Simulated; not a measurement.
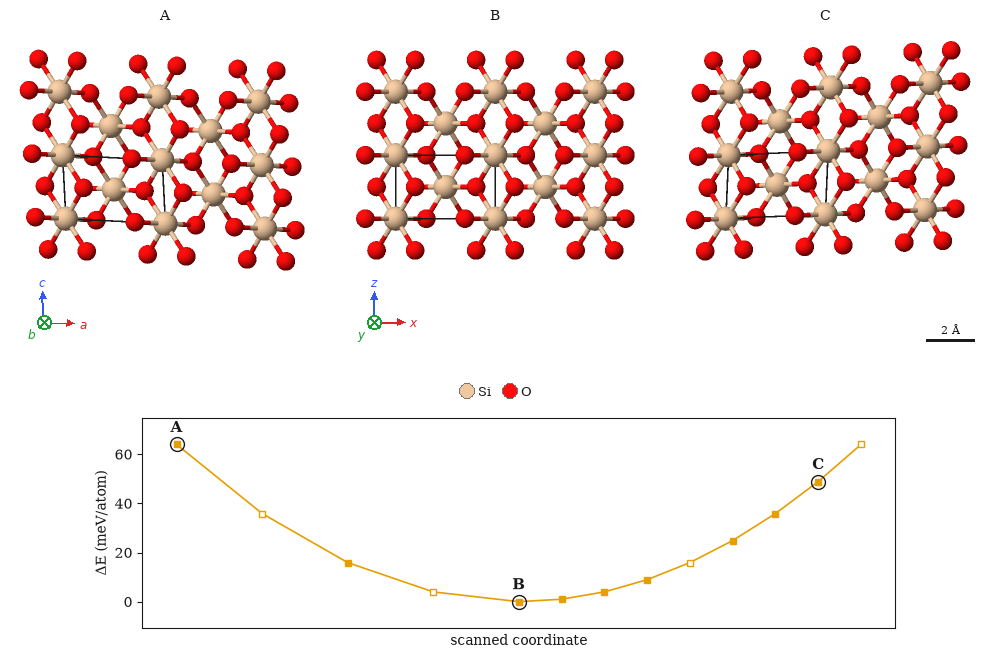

A scan of a crystal of SiO₂ (P4_2/mnm) along one coordinate. x, y and z are the Cartesian axes of the input. Hollow markers are points alike by symmetry, not computed again. Style: ball-and-stick. Shown: the cell of the calculation, repeated 2 × 1 × 2 with one cell outlined, along the b axis.

The calculation used DFT r2SCAN, scalar-relativistic, plane waves, PAW. (plane-wave cutoff 500 eV; k-point mesh 6 × 6 × 8; occupations gaussian; smearing width 0.05 eV; no spin polarisation). Energies (free energies at the smearing named) are counted from the relaxed crystal.

Question: What is being scanned?

Answer: The cell is strained in shear in the xz plane, with the atoms kept at their fractional coordinates. In the frames the strain is −0.10 (A), 0.00 (B), 0.0875 (C). The lowest computed point lies at the strain 0.00 (0.0 meV/atom). The curvature at zero strain, (1/V) d²E/dε², is about 260 GPa; it is C₅₅ with clamped ions. The distortion takes the space group from P4_2/mnm to P2_1/c. At the strain −0.10 the cell of the drawing goes a 4.185 → 4.191 Å, c 2.669 → 2.672 Å, β 90.0° → 95.7°.

Timing: 9 of the runs behind this (r2SCAN single point; inputs of 6 atoms) took 4.7 to 6.8 s of wall time each (median 6.6 s), on 1 to 2 threads of Intel Xeon 6975P-C (Granite Rapids) or virtual AMD Turin (Zen 5). The hosts were shared, and the program was a development build.
